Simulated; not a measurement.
The structure in question:

```
W N
1.0
     4.11073    0.00000    0.00000
     0.00000    4.11073    0.00000
     0.00000    0.00000    4.00533
W N
3 4
Direct
  0.50000 0.50000 0.50000
  0.00000 0.50000 0.00000
  0.50000 0.00000 0.00000
  0.50000 0.50000 0.00000
  0.50000 0.00000 0.50000
  0.00000 0.50000 0.50000
  0.00000 0.00000 0.00000
```

**Summarise the structure in words.**

The solid is W$_{3}$N$_{4}$. The structure has P4/mmm (No. 123) symmetry and a primitive tetragonal lattice. Cell content 3 W, 4 N; Z = 1. W bonds to eight W and six N (2.87 to 2.91 Å to W, 2.00 to 2.06 Å to N). N takes three kinds of site: 1c with six W in an octahedral arrangement at 2.00 to 2.06 Å; 2e with four W in a square planar arrangement at 2.00 to 2.06 Å; 1a with four W in a square planar arrangement at 2.06 Å. The bonds build a three-dimensional framework.

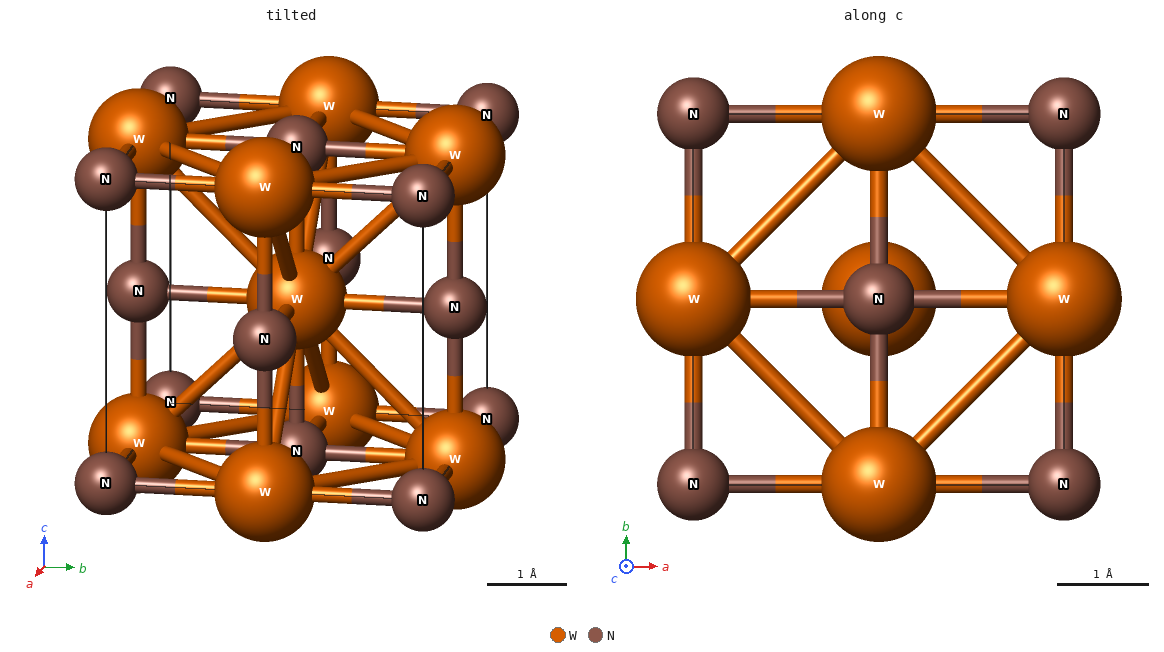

This ball-and-stick model is shown slightly off an axis and along the c axis. The parallelepiped is the conventional unit cell. Colours: tungsten orange, nitrogen brown.

Its origin is a structure as deposited in the Crystallography Open Database. The cell was then strained or its atoms displaced on purpose. It was run through an electronic-structure code as a DFT input.

At this level of theory the run's own cell isn't at rest (compressed, at 45 GPa), so its distances can differ from those at equilibrium, the more so the softer the solid.

Run time: the PBE single point behind this (7 atoms in its input) took 16 s of wall time on 2 threads of Intel Xeon at 2.5 GHz (Skylake/Cascade Lake), with a peak memory of 0.52 GiB. Launch command: `dft run input.yaml --threads 2 --pin off --max-ram 5120MiB --backend cpu --events-out ev --progress --plain --runs-dir out`. The host was shared, so the time is rough. The program was a development build.
